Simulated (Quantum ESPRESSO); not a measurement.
**TlSbS2: 7 runs along one coordinate**

System: TlSbS2 (P4/mmm, 4 atoms in the cell).
Method: Kohn-Sham DFT of a periodic cell, PBE, SSSP 1.3 efficiency PBE, no spin polarisation (Quantum ESPRESSO 7.5).

The 7 runs differ only in the geometry, by an even scaling of the cell at fixed fractional positions. The structure derives from a Materials Project entry.

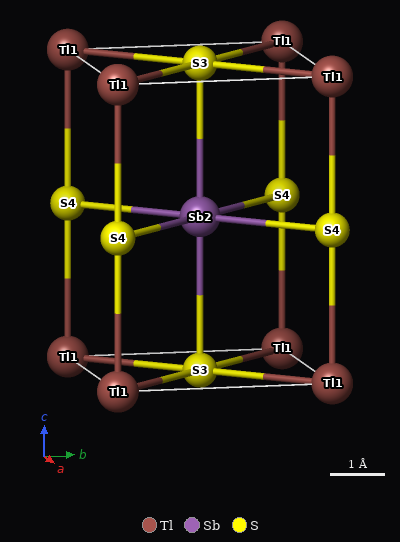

Figure 1. The structure of run 4 (ball-and-stick view of the cell of the calculation, seen slightly off an axis; atoms are numbered from 1 in the order of the input). An atom can appear more than once, as a periodic image.

**Input file of run 4**
```
&CONTROL
  calculation = 'scf'
  prefix = 'pwscf'
  outdir = './tmp'
  pseudo_dir = './pseudo'
  tprnfor = .true.
  tstress = .true.
  disk_io = 'low'
/
&SYSTEM
  ibrav = 0
  nat = 4
  ntyp = 3
  ecutwfc = 55
  ecutrho = 440
  nbnd = 28
  occupations = 'smearing'
  smearing = 'fd'
  degauss = 0.00367493
/
&ELECTRONS
  conv_thr = 8d-10
  electron_maxstep = 120
  mixing_beta = 0.5
/
ATOMIC_SPECIES
Tl   204.3800 Tl_pbe_v1.2.uspp.F.UPF
Sb   121.7600 sb_pbe_v1.4.uspp.F.UPF
S     32.0600 s_pbe_v1.4.uspp.F.UPF
CELL_PARAMETERS angstrom
   4.1227010000    0.0000000000    0.0000000000
   0.0000000000    4.1227010000    0.0000000000
   0.0000000000    0.0000000000    5.8267790000
ATOMIC_POSITIONS crystal
Tl     0.0000000000    0.0000000000    0.0000000000
Sb     0.5000000000    0.5000000000    0.5000000000
S      0.5000000000    0.5000000000    0.0000000000
S      0.0000000000    0.0000000000    0.5000000000
K_POINTS automatic
7 7 5 0 0 0
```

**File pp_density.in of run 4**
```
&INPUTPP
  prefix = 'pwscf'
  outdir = './tmp'
  filplot = 'density.dat'
  plot_num = 0
/
&PLOT
  nfile = 1
  filepp(1) = 'density.dat'
  iflag = 3
  output_format = 6
  fileout = 'density.cube'
/
```

**File pp_potential.in of run 4**
```
&INPUTPP
  prefix = 'pwscf'
  outdir = './tmp'
  filplot = 'potential.dat'
  plot_num = 11
/
&PLOT
  nfile = 1
  filepp(1) = 'potential.dat'
  iflag = 3
  output_format = 6
  fileout = 'potential.cube'
/
```

Command:
```bash
OMP_NUM_THREADS=1 pw.x -in pw.in > pw.out
OMP_NUM_THREADS=1 pp.x -in pp_density.in > pp_density.out
OMP_NUM_THREADS=1 pp.x -in pp_potential.in > pp_potential.out
```

Lattice vectors (Å) and fractional positions of run 4:
```
   4.122701    0.000000    0.000000
   0.000000    4.122701    0.000000
   0.000000    0.000000    5.826779
Tl  0.000000  0.000000  0.000000
Sb  0.500000  0.500000  0.500000
S   0.500000  0.500000  0.000000
S   0.000000  0.000000  0.500000
```

Run 2 has the same physical settings and fractional positions; its lattice vectors (Å) are:
```
   4.066982    0.000000    0.000000
   0.000000    4.066982    0.000000
   0.000000    0.000000    5.748029
```

**Results, with one run withheld**

```tsv
run	volume per atom (Å³)	free energy per atom, from the lowest run given (meV)	pressure (GPa)
1	23.273	17.50	3.82
2	23.769	?	?
3	24.264	1.91	1.08
4	24.759	0.00	−0.07
5	25.254	1.46	−1.10
6	25.749	5.91	−2.01
7	26.244	13.06	−2.83
```

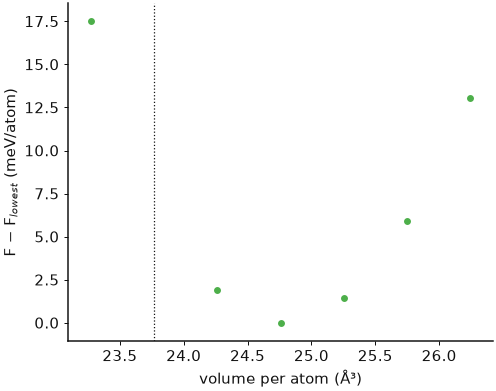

Figure 2. Free energy per atom of the runs given; the dotted line marks run 2.

Fit the runs given and predict run 2.

A cubic polynomial in V^(−2/3) (the Birch–Murnaghan form), fitted to the 6 runs given, misses them by under 0.01 meV per atom. With x = V^(−2/3) − 0.11730 Å⁻², it reads F = 0.07665 − 464.37 x + 6.7888e+05 x² + 1.8555e+06 x³ (meV per atom). At run 2 it gives 7.58 meV per atom, and the run itself gives 7.59. The slope of the fit gives a pressure −dF/dV of 2.49 GPa there, and the run prints 2.38 GPa. The two needn't agree exactly: the fit is approximate, and the printed stress carries an error of its own. The fit has its minimum at 24.783 Å³ per atom, where V d²F/dV² gives 54.1 GPa. Cell shape and fractional positions are held, so this is the stiffness under even scaling; the relaxed bulk modulus wasn't computed.

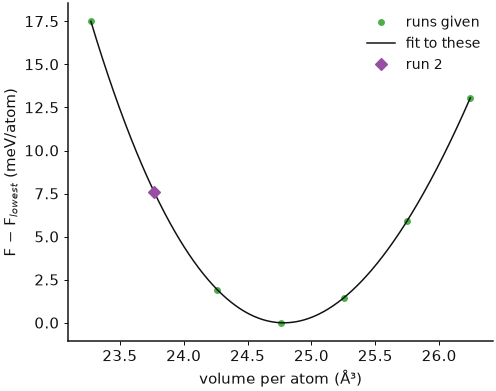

Figure 3. The fit and the withheld run.

**Some lines of the output (run 2)**
```
[...]
     total energy              =    -377.98894713 Ry
     total energy              =    -378.09582856 Ry
     total energy              =    -378.13129440 Ry
     total energy              =    -378.14326943 Ry
     total energy              =    -378.14418028 Ry
     total energy              =    -378.14427015 Ry
     total energy              =    -378.14428514 Ry
     total energy              =    -378.14428627 Ry
     total energy              =    -378.14428634 Ry
     the Fermi energy is     9.3472 ev
!    total energy              =    -378.14428635 Ry
     The total energy is F=E-TS. E is the sum of the following terms:
     Computing stress (Cartesian axis) and pressure
          total   stress  (Ry/bohr**3)                   (kbar)     P=       23.84
```

Notes on the run: negative rho. Spin–orbit coupling is left out, which matters for Tl.

Timing: 7 timed runs behind this (PBE single point; inputs of 4 atoms) took 76 to 92 s of wall time each (median 89 s), on one thread of Intel Xeon Platinum 8488C (Sapphire Rapids). The hosts were shared, so the times are rough.
